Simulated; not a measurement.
## TiZn: an electron-density study

Space group Pm-3m; the calculation finds a residual pressure of about 2 GPa at this fixed cell. The cell comes from a database of computed structures, not from a measurement.

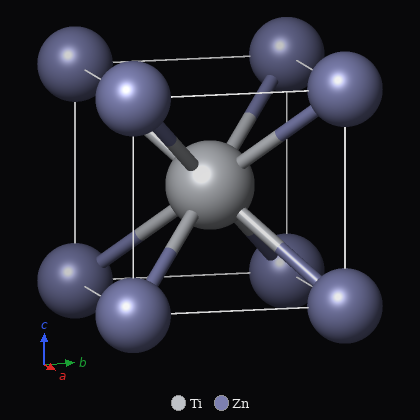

The conventional cell.

The calculation's input:

```
crystal:
  lattice:
    - [3.12374757, 0.0, 0.0]
    - [0.0, 3.12374757, 0.0]
    - [0.0, 0.0, 3.12374757]
  atoms:
    - { symbol: Ti, position: [0.5, 0.5, 0.5] }
    - { symbol: Zn, position: [0.0, 0.0, 0.0] }
basis:
  ecutwfc: 420
  fft_grid_basis: typed
kpoints:
  mp_grid: { grid: [12, 12, 12] }
hamiltonian:
  xc: pbe
  pseudopotentials: { kind: paw }
scf:
  occupations: { method: gaussian, width: 0.05 }
output:
  forces: true
  stress: true
  eigenvalues: true
  bader: true
  write_density: true
  volumetric_format: npy
  elf: true
```

Run with:

```sh
dft run input.yaml --threads 1 --pin off --max-ram 2560MiB --backend cpu --events-out ev --progress --plain --runs-dir out
```

The picture shows the conventional cell (a = 3.12 Å, b = 3.12 Å, c = 3.12 Å, α = 90.00°, β = 90.00°, γ = 90.00°).

These are results of DFT PBE, scalar-relativistic, plane waves, PAW, not measurements.

Core electrons are frozen (PAW), so the maps are meaningful between the atoms, not at the nuclei.

Part 1: Bonding charge

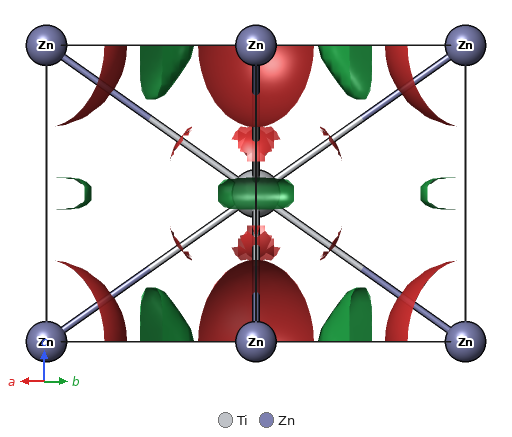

Bonding charge density, ρ(crystal) − Σ ρ(neutral atoms): green surfaces at +0.03 and red ones at −0.03 e/Å³, in the conventional cell seen along [110] (the regions close to the nuclei are left out). Cores are masked to 1.0 Å (Ti) and 0.8 Å (Zn).

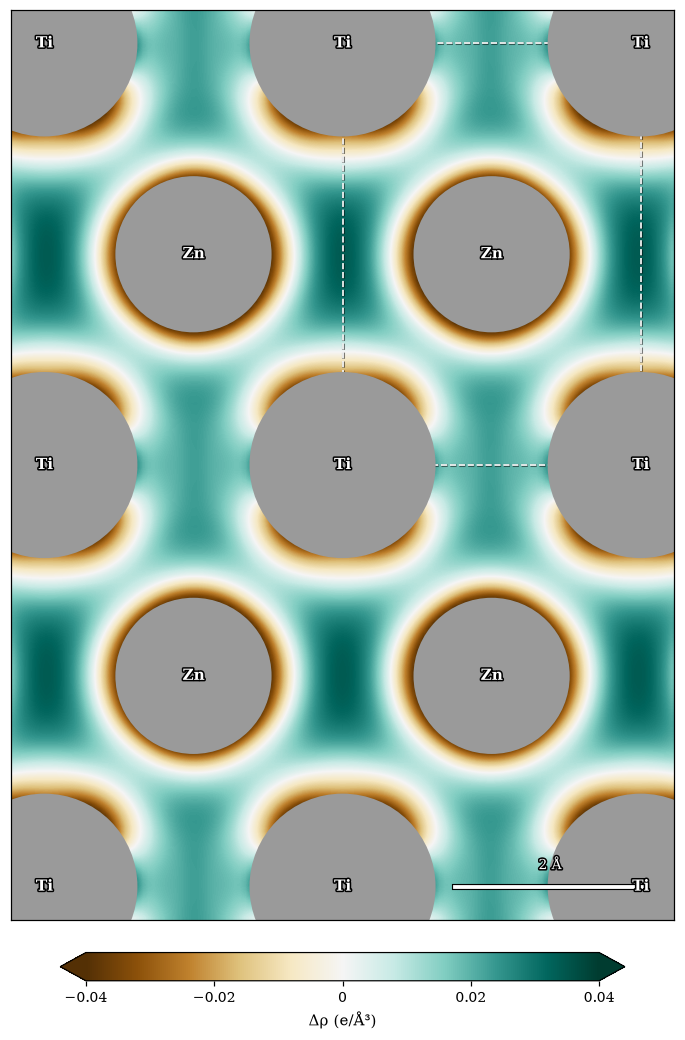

Also shown: a map on the (101̄) plane of the conventional cell, with grey discs over the atomic cores.

**Read the map: where is density gained and where lost?**

Ti–Zn (2.71 Å): Δρ is +0.007 e/Å³ at the midpoint. Ti–Ti (3.12 Å): Δρ is +0.02 e/Å³ at the midpoint. Over the whole cell, outside the masked cores, the largest gain, 0.03 e/Å³, lies 1.6 Å from a zinc nucleus and 2.2 Å from a titanium one, and the largest loss lies at the edge of the masked core of Zn. The rearranged charge, half the integral of |Δρ|, is about 0.18 e an atom.

Part 2: Taking out a sublattice

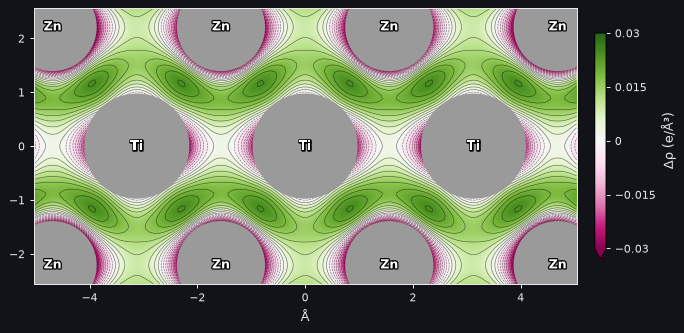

Density of the crystal less the densities of its Zn sublattice and of the rest (Ti), each computed alone with the atoms in place (the rest with spin, the Zn sublattice without): a map on the (011) plane of the conventional cell, with grey discs over the atomic cores. Cores are masked to 1.0 Å (Ti) and 0.8 Å (Zn).

**Which way does charge flow, and where does it go?**

Over the whole cell, outside the masked cores, the largest gain, 0.02 e/Å³, lies 1.2 Å from a zinc nucleus and 1.5 Å from a titanium one, and the largest loss lies at the edge of the masked core of Zn.
About 0.3 e is rearranged for each Zn atom.
By Bader's partition Zn carries −0.99 e, so it takes electrons from the rest. Among metals such charges hang on how the charge between the atoms is shared out.

**How much energy binds the Zn sublattice to the rest, with both frozen?**

E(crystal) − E(Zn sublattice) − E(rest) is −2.6 eV for each Zn atom (negative: bound). The references are the frozen sublattices, not the elements, so this isn't a formation energy. A moment in a sublattice run without spin would make it less negative.

Part 3: Moving an atom

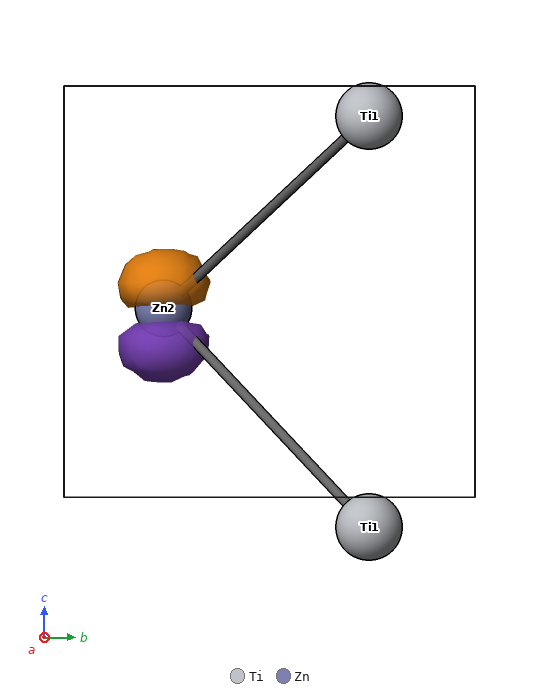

TiZn: one atom of the 2-atom cell (and its periodic copies) was moved a little. Density after less density before, orange at +3 and purple at −3 e/Å³, seen along the a axis; cell a = 3.12 Å, b = 3.12 Å, c = 3.12 Å, α = 90.00°, β = 90.00°, γ = 90.00°. The lobes lie largely inside the PAW sphere, where the density is a smoothed one.

**Find the displaced atom and its direction.**

Zn2 moved towards the orange lobe, upwards in the picture. In the run the shift was 0.10 Å along [0 0 1] in the axes of the cell drawn.

**How much does the computed force on the atom change?**

The force on it changes by 0.54 eV/Å along the move, against it: a stiffness of about 5.4 eV/Å² for this sublattice shift.

Run times: 21 s (base cell), 12 s (the rest), 5.4 s (sublattice Zn) and 33 s (moved atom), on 1 thread of Arm Neoverse N1 (shared host).
